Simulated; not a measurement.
**BH6N: density, localisation and related maps**

```xyz
16
Lattice="5.1932 0.0000 0.0000 0.0000 4.7356 0.0000 0.0000 0.0000 5.1444" Properties=species:S:1:pos:R:3 pbc="T T T"
B     0.0000    0.7679    5.1436
B     2.5966    3.9677    2.5714
H     0.0000    2.1324    1.7176
H     2.5966    2.6032    4.2898
H     0.8355    0.7216    2.0066
H     1.7611    4.0141    4.5788
H     4.3576    0.7216    2.0066
H     3.4321    4.0141    4.5788
H     0.0000    4.2722    5.0477
H     2.5966    0.4634    2.4755
H     1.0064    1.2318    4.6178
H     1.5902    3.5038    2.0456
H     4.1868    1.2318    4.6178
H     3.6030    3.5038    2.0456
N     0.0000    1.1184    1.5365
N     2.5966    3.6172    4.1087
```

Space group Pmn2₁.

These are results of DFT PBEsol, scalar-relativistic, plane waves, PAW, not measurements.

Core electrons are frozen (PAW), and the valence fields are smoothed inside the atomic spheres.

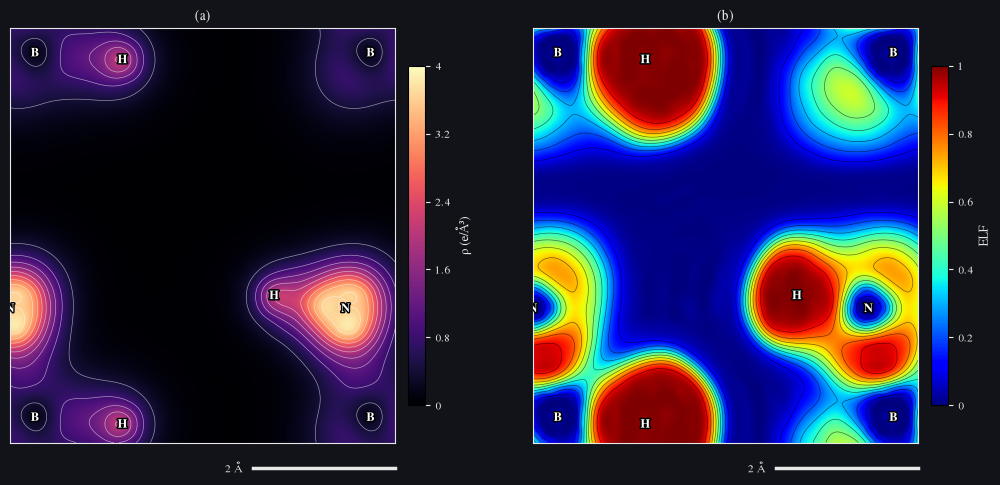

Figure 1. (a) valence charge density (pseudo); (b) electron localisation function on the (100) plane of the conventional cell.

What does the map show?

- Atoms in the plane: B, H and N.
- N–H (1.03 Å): ρ is about 2.9 e/Å³ halfway; the ELF climbs to about 1 towards the hydrogen, as it does in any bond to H (an ordinary covalent bond to hydrogen).
- B–H (1.24 Å): ρ at the midpoint is about 1.1 e/Å³; the ELF climbs to about 1 towards the hydrogen; an ordinary covalent bond to hydrogen.
- B–N (1.58 Å): ρ at the midpoint is about 1.3 e/Å³; the ELF peaks at about 0.95 between the atoms; a shared but strongly polarised pair.
- Between the atoms the lowest density in this plane is 0.004 e/Å³.

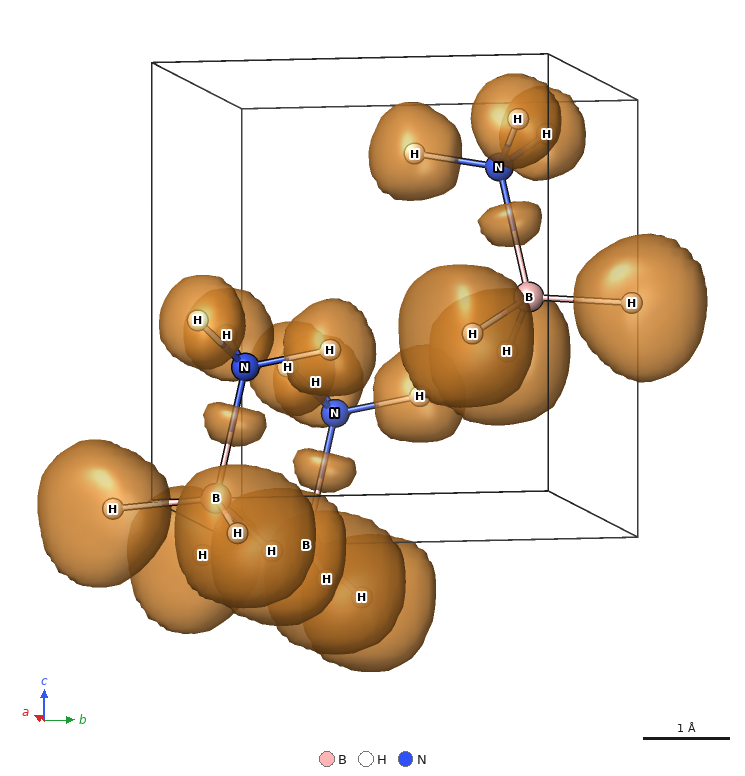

Figure 2. Isosurface of the ELF at 0.85 (orange), seen at an oblique angle. Core shells and regions of very low density are left out. Sticks mark near contacts.

Where are the electrons localised?

The surface consists of two regions between bonded B–N atoms (shared pairs) and twelve regions around hydrogen nuclei, counted in one cell of 16 atoms. Regions shared between cells count once.


 B–H (1.23 Å): the ELF climbs to about 1 towards the hydrogen (a covalent bond by its length).

Does the calculation make it a metal, or give it a gap?

It is gapped, with a Kohn–Sham gap of 5.9 eV at the computed k-points, an upper bound to the gap of this method.

The PBEsol cell relaxation behind this (16 atoms in its input) needed 26 s (wall time) on 8 threads of Intel Xeon 6975P-C (Granite Rapids), with a peak memory of 0.7 GiB. Command: `dft run input.yaml --threads 8 --pin off --max-ram 22528MiB --backend cpu --events-out ev --progress --plain --runs-dir out`. The host was shared with other jobs. The program was a development build.
